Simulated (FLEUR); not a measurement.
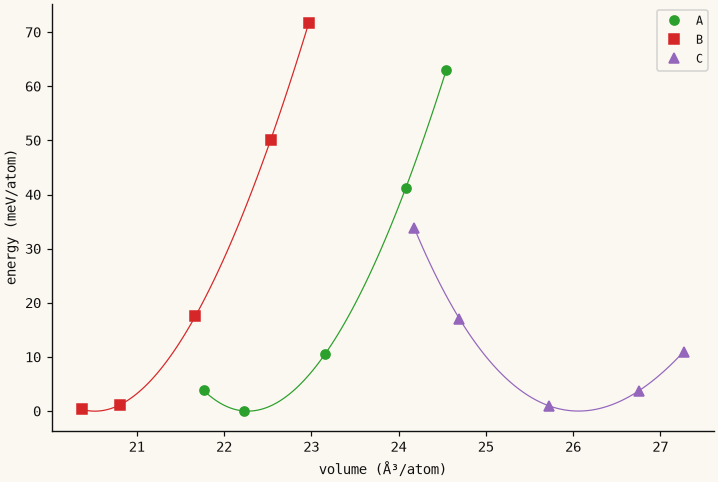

The plot gives the computed energy against volume, with one curve for each compound, for HfS₂, SnSe₂ and TiSe₂ (all in space group P-3m1 (No. 164)). The labels are replaced by letters.

How it was computed, with FLEUR MaX-R8.1 (later development tree): all-electron LAPW DFT, no spin polarisation; energies at scaled volumes of the given cell, shape and fractions fixed, counted from the fit's minimum, third-order Birch-Murnaghan fit. Level: MJW.

- occupations: Fermi–Dirac
- smearing width: 0.05 eV
- potentials: all electron

**Which letter stands for which compound?**

A: HfS2; B: TiSe2; C: SnSe2.

Keep in mind: the atomic fractions, and in a volume scan the shape, are frozen while scaling, which makes layered, chain and framework solids too stiff.
